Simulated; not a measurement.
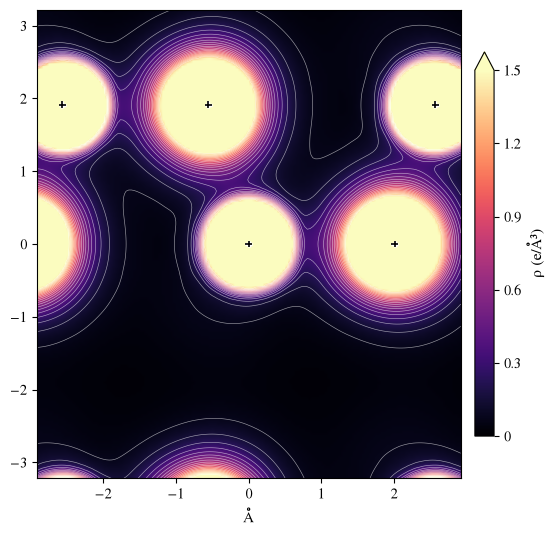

The valence charge density (pseudo) on a plane through atoms (crosses mark nuclei in the plane).

Level of theory: DFT PBE, scalar-relativistic, plane waves, PAW.

Candidates:
A. Al7FeP8 (cell with a defect), a = 6.38 Å, b = 7.78 Å, c = 7.78 Å, α = 120.00°, β = 90.00°, γ = 90.00°. Spin-polarised.
B. AlP, a = 3.89 Å, b = 3.89 Å, c = 6.38 Å, α = 90.00°, β = 90.00°, γ = 120.00°. Space group P6₃mc; a cell that goes back to a database of computed crystals (as listed there, or changed since), not necessarily the ambient phase.
C. MgO, a = 3.31 Å, b = 3.31 Å, c = 5.13 Å, α = 90.00°, β = 90.00°, γ = 120.00°. Space group P6₃mc.

Which candidate gave the map?

Answer. Candidate C: MgO on the (110) plane of the conventional cell, which holds Mg and O. Mg–O (1.99 Å): ρ is about 0.44 e/Å³ halfway.

Time and hardware: 3 timed runs behind this (inputs of 4 to 16 atoms) took 10 to 25 s of wall time each, on 1 to 4 threads of Arm Neoverse N1 or Arm Neoverse V1. The hosts were shared, so the times are rough. The program was a development build.
